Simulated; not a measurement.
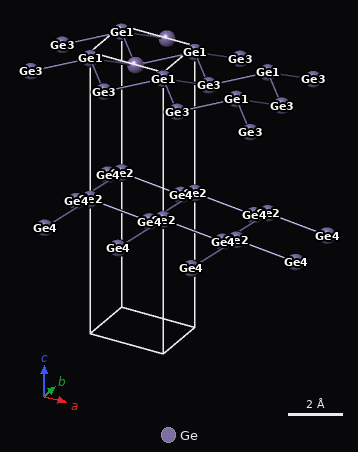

Starting structure of solid Ge (set up in P6_3mc). The picture is a ball-and-stick view of the cell of the calculation, repeated 2 × 1 × 1 with one cell outlined, seen slightly off an axis.

The calculation used an electronic-structure code, DFT PBEsol, scalar-relativistic, plane waves, PAW.

Input file:
```yaml
crystal:
  lattice:
    - [4.0504045371, 0.0, 0.0]
    - [-2.0252022686, 3.5077532247, 0.0]
    - [0.0, 0.0, 10.993359]
  atoms:
    - { symbol: Ge, position: [0.0, 0.0, 0.977452] }
    - { symbol: Ge, position: [0.0, 0.0, 0.477452] }
    - { symbol: Ge, position: [0.33333333, 0.66666667, 0.914848] }
    - { symbol: Ge, position: [0.66666667, 0.33333333, 0.414848] }
basis:
  ecutwfc: 420
kpoints:
  mp_grid: { grid: [12, 12, 4] }
hamiltonian:
  xc: pbesol
scf:
  occupations: { method: gaussian, width: 0.1 }
output:
  forces: true
  stress: true
  eigenvalues: true
  write_density: true
  write_potential: true
  elf: true
  volumetric_format: npy
relax:
  adjacent_minimum: "off"
  f_tol: 0.005
  max_steps: 80
  cell: { stress_tol: 0.05 }
```

Launched with:
```bash
dft run input.yaml --threads 2 --pin off --max-ram 5120MiB --backend cpu --events-out ev --progress --plain --runs-dir out
```

> Predict the outcome.

The largest moves relative to the cell, 0.58 Å, are those of Ge1, Ge2, Ge3 and Ge4. Ge4 goes along −c. Cell: a = b 4.050 → 3.837 Å (−5.3 %), c 10.993 → 6.150 Å (−44.1 %). Volume −49.8 %. Among the contacts that change: Ge1–Ge4 5.347 → 2.696 Å, Ge1–Ge3 2.438 → 2.697 Å. New near contacts form, among them: Ge1–Ge4 (5.35 → 2.70 Å), Ge2–Ge3 (5.35 → 2.70 Å). Among the angles between lasting bonds that change: Ge3–Ge1–Ge3 112.4° → 90.7°. The space group (tolerance 0.01 Å) goes from P6_3mc (No. 186) to P6_3/mmc (No. 194). The energy falls by 354 meV per atom in 18 accepted moves (19 points after the start). Largest force component: 0.17 eV/Å at the start, 0.00036 eV/Å at the end. The pressure goes from −1.56 to −0.01 GPa. At 1 point the geometry stayed and the basis and grid were re-selected for the new cell (energy shift of 1.1 meV per atom at most each time).

History of the run:

```tsv
step	E − E(0), meV/atom	largest force component, eV/Å	pressure, GPa	volume, Å³/atom	note
0	0.00	0.1688	-1.56	39.048	
1	-9.32	0.1140	-0.46	37.492	
2	-12.46	0.0070	0.05	36.414	
3	-18.06	0.1363	0.49	34.389	
4	-27.84	0.1987	0.66	32.430	
5	-43.45	0.2353	0.62	30.600	
6	-68.79	0.2004	-0.24	29.092	
7	-96.90	0.2910	0.07	27.113	
8	-130.84	0.4112	0.42	25.236	
9	-171.67	0.6238	1.02	23.395	
10	-209.90	0.7397	2.72	21.599	
11	-267.39	0.3182	-0.36	21.364	
12	-302.46	0.2854	-1.41	20.912	
13	-335.90	0.2868	2.72	19.186	
14	-351.62	0.0458	1.18	19.208	
15	-353.92	0.0051	-1.09	19.909	
16	-354.94	0.0028	0.28	19.542	
17	-355.03	0.0013	0.02	19.596	
18	-355.03	0.0004	0.00	19.604	
19	-353.90	0.0004	-0.01	19.604	same geometry, new basis
```

The end point in the same view:

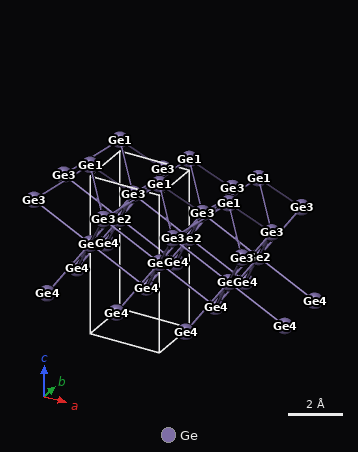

Time and hardware: a run of the PBEsol cell relaxation behind this (4 atoms in its input) took 3.7 min of wall time on 2 threads of Intel Xeon Platinum 8488C (Sapphire Rapids), with a peak memory of 0.6 GiB. The host was shared, and the program was a development build.
